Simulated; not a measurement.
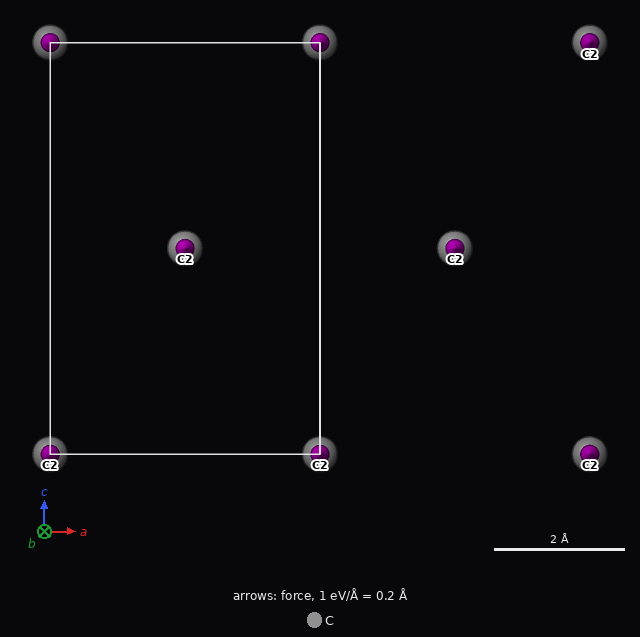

Starting geometry of solid C (set up in Immm) (coarse preliminary run) with the computed forces as purple arrows. A ball-and-stick model of the conventional cell (2 times the calculation's cell), repeated 2 × 1 × 1 with one cell outlined, seen along the b axis. Lengths and directions refer to the drawn axes.

Case: 2 of 2 Na taken out, relaxed.

Computed with DFT PBE, scalar-relativistic, plane waves, PAW. Settings: plane-wave cutoff 420 eV; k-point mesh 6 × 6 × 6; occupations gaussian; smearing width 0.1 eV; collinear spin; cell and atoms relaxed; force threshold 0.0325 eV/Å; at most 70 steps.

Is this structure relaxed? If not, where do the atoms go?

It isn't relaxed: the largest force vector, on C atoms, is 3.62 eV/Å. The atoms end up moving mostly along the starting forces (cosine between the two patterns 1.00). The largest moves relative to the cell, 0.17 Å, are those of C atoms. The drawn cell changes as follows: a 4.176 → 1.417 Å (−66.1 %), b 5.429 → 5.482 Å (+1.0 %), c 6.372 → 8.176 Å (+28.3 %); the volume changes by −56.1 %. Among the contacts that change: C–C 4.176 → 1.417 Å, C–C 1.262 → 1.605 Å. The space group stays Immm (No. 71). Over 35 accepted moves (40 points after the start) the energy falls by 4.924 eV per cell of the calculation. The largest force component goes from 3.6 to 0.0023 eV/Å. Pressure: 2.92 GPa at the start and 0.04 GPa at the end. The line search rejected the trial step at point 25 of the run, counted from 0. At 4 points the geometry stayed and the basis and grid were re-selected for the new cell (energy shift of 8.8 meV per cell of the calculation at most each time). The program noted that the starting moments weren't kept. The run may lie on a higher electronic state than the lowest, so the end point isn't shown to be the ground-state structure.

Run time: the PBE cell relaxation behind this (2 atoms in its input) needed 92 s of wall time on 2 threads of AMD EPYC 7R43 (Zen 3), with a peak memory of 0.46 GiB. Launch command: `dft run input.yaml --threads 2 --pin off --max-ram 5120MiB --backend cpu --events-out ev --progress --plain --runs-dir out`. The host was shared, and the program was a development build.
